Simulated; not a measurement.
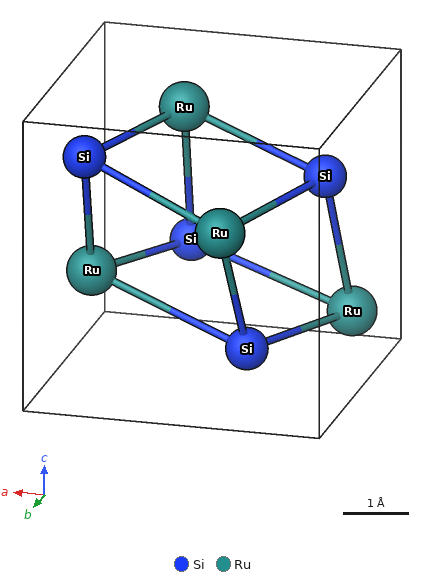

Normal modes of crystalline SiRu, at the zone centre. The picture is a ball-and-stick view of the cell of the calculation, seen from a free direction.

Level of theory: DFT PBE, scalar-relativistic, plane waves, PAW.

Input file:
```yaml
crystal:
  lattice:
    - [4.7358577485, 0.0, 0.0]
    - [0.0, 4.7358577485, 0.0]
    - [0.0, 0.0, 4.7358577485]
  atoms:
    - { symbol: Si, position: [0.1624390015, 0.3375609985, 0.6624390015] }
    - { symbol: Si, position: [0.3375609985, 0.6624390015, 0.1624390015] }
    - { symbol: Si, position: [0.6624390015, 0.1624390015, 0.3375609985] }
    - { symbol: Si, position: [0.8375609985, 0.8375609985, 0.8375609985] }
    - { symbol: Ru, position: [0.870779633, 0.629220367, 0.370779633] }
    - { symbol: Ru, position: [0.629220367, 0.370779633, 0.870779633] }
    - { symbol: Ru, position: [0.370779633, 0.870779633, 0.629220367] }
    - { symbol: Ru, position: [0.129220367, 0.129220367, 0.129220367] }
basis:
  ecutwfc: 420
kpoints:
  mp_grid: { grid: [8, 8, 8] }
hamiltonian:
  xc: pbe
scf:
  occupations: { method: gaussian, width: 0.01 }
output:
  eigenvalues: true
phonons:
  method: dfpt
  eigenvectors: true
```

Launched with:
```bash
dft run input.yaml --threads 1 --pin off --max-ram 2560MiB --backend cpu --events-out ev --progress --plain --runs-dir out
```

Frequencies are those without the non-analytic (LO–TO) term.

Q: Give the spectrum at this point.

A: The calculation's cell holds 8 atoms, so there are 21 optical modes, in 8 levels when close ones are counted together. No level is unstable.

```csv
level,symmetry,frequency (cm⁻¹),activity
1,A,159,Raman-active
2,E,165,Raman-active
3,T,189,infrared- and Raman-active
4,T,253,infrared- and Raman-active
5,5-fold,294,not assigned
6,T,311,infrared- and Raman-active
7,A,394,Raman-active
8,T,433,infrared- and Raman-active
```

The displacement patterns (one member of each degenerate set), 6 of the levels:

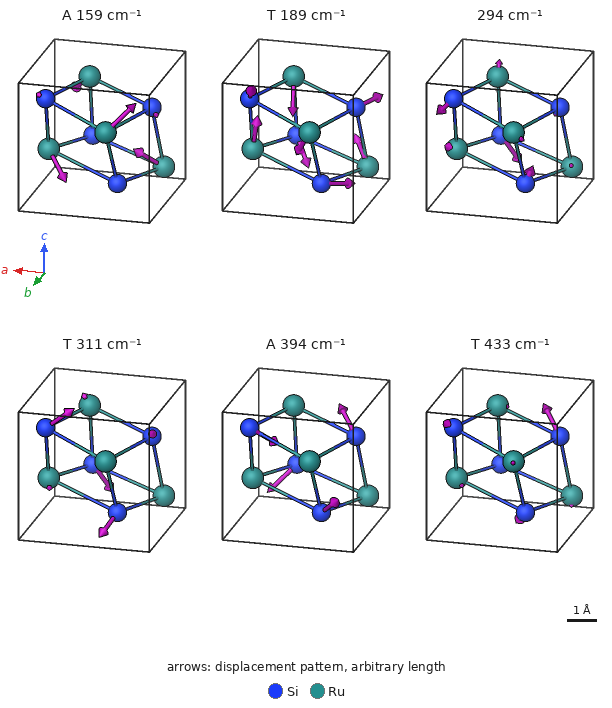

Cost: the PBE phonon run behind this took 9.9 min of wall time on one thread of Intel Xeon Platinum 8488C (Sapphire Rapids), with a peak memory of 1.6 GiB. The host was shared, so the time is rough. The program was a development build.
